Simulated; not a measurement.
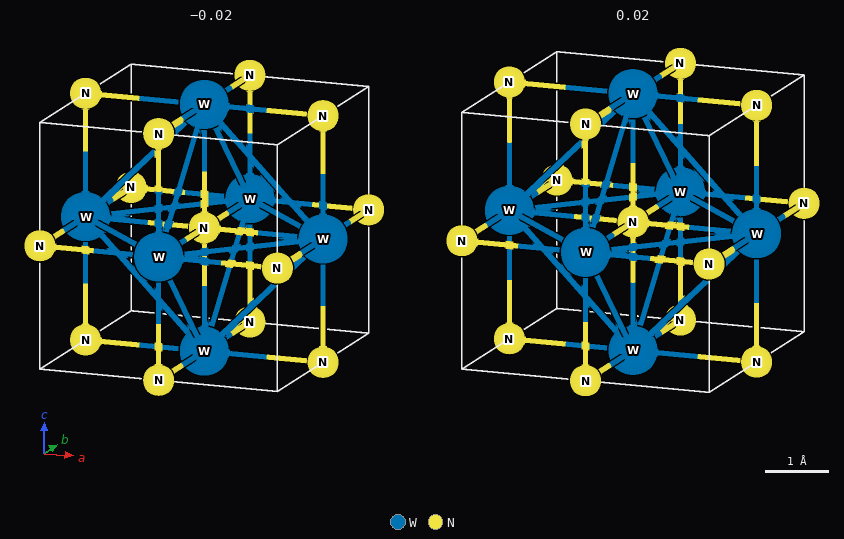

A crystal of W₃N₄ (set up in Pm-3m), under equal strain along all axes (cell held, atoms fixed by symmetry), with energies (extrapolated to zero smearing) counted from the relaxed crystal, which is the row at zero. The picture shows the first and the last member. A ball-and-stick model of the cell of the calculation, seen slightly off an axis.

Computed with an electronic-structure code: DFT PBEsol, scalar-relativistic, plane waves, PAW. Settings: plane-wave cutoff 420 eV; k-point mesh 8 × 8 × 8; occupations gaussian; smearing width 0.1 eV; no spin polarisation.

```tsv
strain	energy (meV/atom)	a (Å)
−0.02	46.83	4.096
−0.01	?	?
0.0	0.00	4.180
0.01	10.57	4.222
0.02	40.89	4.263
```

**Fill in the missing row.**

A parabola through three neighbouring rows (−0.02, 0.0, 0.01) gives, with Lagrange weights, (0.3333)(46.83) + (1.0000)(0.00) + (−0.3333)(10.57) = 12.09 meV/atom. The calculation gives 11.27 meV/atom (a = 4.138 Å). The estimate is 0.82 meV/atom too high. From the first member to the last: W–W 2.897 → 3.015 Å, N–W 2.048 → 2.132 Å.

The whole series:

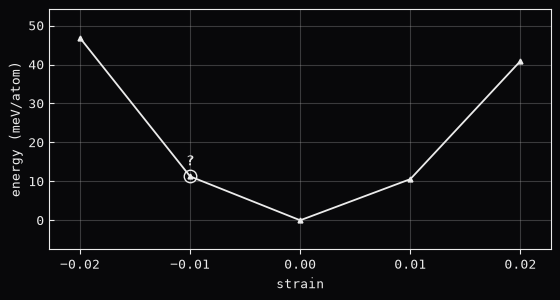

Whether another phase lies lower wasn't checked.

Time and hardware: 5 of the runs behind this (PBEsol single point; inputs of 7 atoms) took 2.3 to 3.8 s of wall time each (median 2.7 s), on 2 threads of Arm Neoverse V2. Launch command: `dft run input.yaml --threads 2 --pin off --max-ram 5120MiB --backend cpu --events-out ev --progress --plain --runs-dir out`. The hosts were shared, so the times are rough. The program was a development build.
